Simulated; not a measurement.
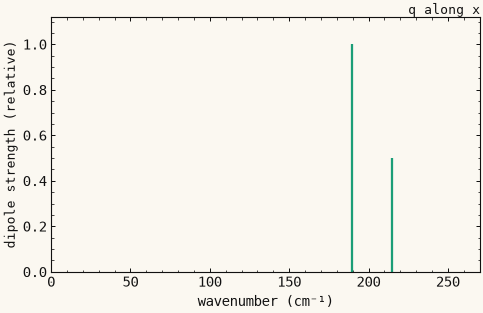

The plot gives the computed polar optical modes, transverse and longitudinal, approaching the zone centre along x for RbBr, space group Pm-3m (No. 221). The spectrum is scaled to its strongest line.

The given structure:
```cif
data_structure
_symmetry_space_group_name_H-M 'P 1'
_symmetry_Int_Tables_number 1
_cell_length_a 3.5194
_cell_length_b 3.5194
_cell_length_c 3.5194
_cell_angle_alpha 90.000
_cell_angle_beta 90.000
_cell_angle_gamma 90.000
_cell_volume 43.59
loop_
_atom_site_label
_atom_site_type_symbol
_atom_site_fract_x
_atom_site_fract_y
_atom_site_fract_z
_atom_site_occupancy
Rb1 Rb 0.00000 0.00000 0.00000 1
Br1 Br 0.50000 0.50000 0.50000 1
```

How it was computed, with an electronic-structure code: optical phonons of an insulator on the approach to the zone centre along x, y and z with the field of polar modes, imaginary frequencies are negative; plane waves with PAW datasets. Level: LDA, no spin polarisation.

wave cutoff 420 eV; k mesh 6×6×6; occupations fixed; pressure 20 GPa.

Which of the stronger lines are transverse and which longitudinal?

Answer. The transverse (TO, twofold) lines lie at 189.8 and the longitudinal (LO) ones at 214.6 cm⁻¹, the same along x, y and z by the cubic symmetry.

Keep in mind: response not fully shown to be converged on the k mesh.

Run time: the LDA phonon run behind this needed 7.4 s (wall time) on one thread (processor not recorded). The program was a development build.
